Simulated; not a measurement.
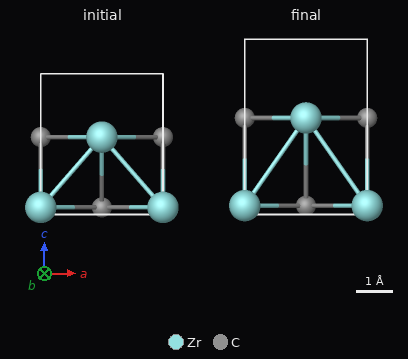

The structure of a crystal of ZrC (a generated structure, set up in Cmmm) before (left) and after (right) a relaxation, at one scale.

A ball-and-stick model of the cell of the calculation, seen along the b axis.

Case: Si → C, Ti → Zr on all its sites, cell and atoms relaxed.

All numbers below come from an electronic-structure code, DFT PBEsol, scalar-relativistic, plane waves, PAW. Set-up: plane-wave cutoff 420 eV; k-point mesh 10 × 6 × 10; occupations gaussian; smearing width 0.1 eV; no spin polarisation; cell and atoms relaxed; force threshold 0.01 eV/Å; at most 60 steps.

### Summarise the run.

The atoms keep their places relative to the cell (all moves are under 0.005 Å). The drawn cell changes as follows: a 3.420 → 3.427 Å (+0.2 %), b 7.198 → 6.181 Å (−14.1 %), c 3.935 → 4.908 Å (+24.7 %); the volume changes by +7.3 %. Among the contacts that change: Zr–Zr 3.599 → 3.091 Å, Zr–Zr 2.607 → 2.993 Å, C–Zr 2.666 → 2.900 Å, C–Zr 2.483 → 2.307 Å. The space group stays Cmmm (No. 65). Over 9 accepted moves (11 points after the start) the energy falls by 5.967 eV per cell of the calculation. All forces vanish by symmetry, so only the cell relaxes. The pressure goes from 3.96 to −0.02 GPa. At 2 points the geometry stayed and the basis and grid were re-selected for the new cell (energy shift of 0.117 eV per cell of the calculation at most each time).

Cost: the PBEsol cell relaxation behind this (8 atoms in its input) needed 3.6 min on 2 threads of Arm Neoverse V1, with a peak memory of 0.71 GiB. Launch command: `dft run input.yaml --threads 2 --pin off --max-ram 5120MiB --backend cpu --events-out ev --progress --plain --runs-dir out`. The host was shared with other jobs. The program was a development build.
